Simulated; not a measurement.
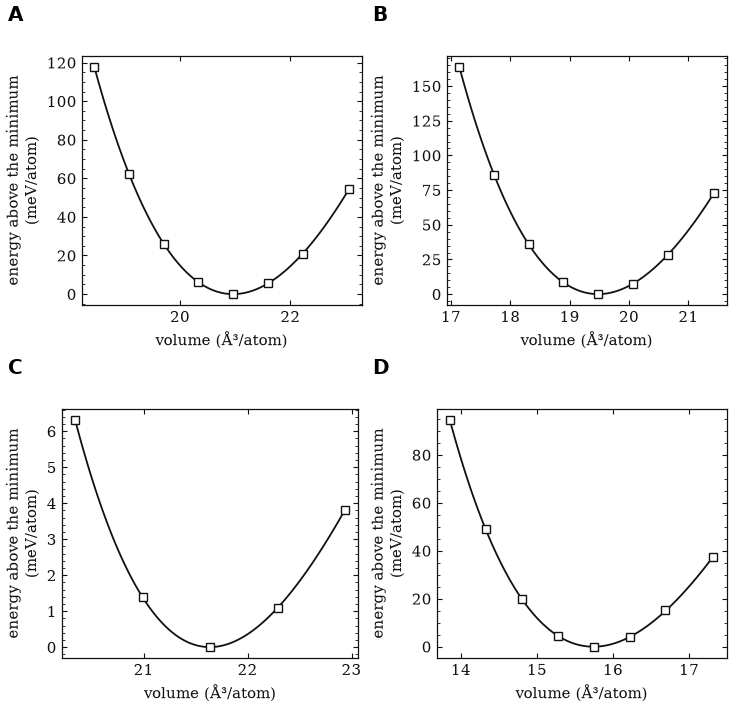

Each panel shows the energy above the minimum against volume for one of these solids: CaFe₂As₂, I4/mmm (No. 139); Rb₂Ni₃S₄, Fmmm (No. 69); TeRh, P6_3/mmc (No. 194); TiSb₂, I4/mcm (No. 140).

Method: third-order Birch-Murnaghan fit to density functional energies at scaled volumes of the given relaxed cell, shape and atoms relaxed at each volume (as far as symmetry leaves them free); energies count from the fitted minimum; plane waves with PAW datasets, Γ-centred k mesh. Level: PBEsol, no spin polarisation.

Which panel belongs to which solid?

A is TiSb₂ (energy above the minimum from 0.0 meV/atom to 117.7 meV/atom, V0 20.96 Å³/atom, B0 98.8 GPa); B is TeRh (energy above the minimum from 0.0 meV/atom to 163.7 meV/atom, V0 19.48 Å³/atom, B0 145 GPa); C is Rb₂Ni₃S₄ (energy above the minimum from 0.0 meV/atom to 6.3 meV/atom, V0 21.64 Å³/atom, B0 20.2 GPa); D is CaFe₂As₂ (energy above the minimum from −0.2 meV/atom to 94.4 meV/atom, V0 15.74 Å³/atom, B0 97.3 GPa).

For CaFe₂As₂, limits of the calculation: no spin polarisation, a magnetic state may lie lower; structure snapped to symmetry.

For Rb₂Ni₃S₄, limits of the calculation: pressure derivative unusual; run without spin, though Ni often carries a moment.

Wall-clock times with 4 to 9 atoms in the input, where recorded: PBEsol fixed-volume relaxation (25 runs), 21 s to 1.8 min each on 1 to 2 threads; PBEsol cell relaxation (4 runs), 31 to 80 s each on 1 to 4 threads. They ran on various Arm Neoverse and Intel Xeon processors. Each time covers all that its run computed. The hosts were shared, and the program was a development build.
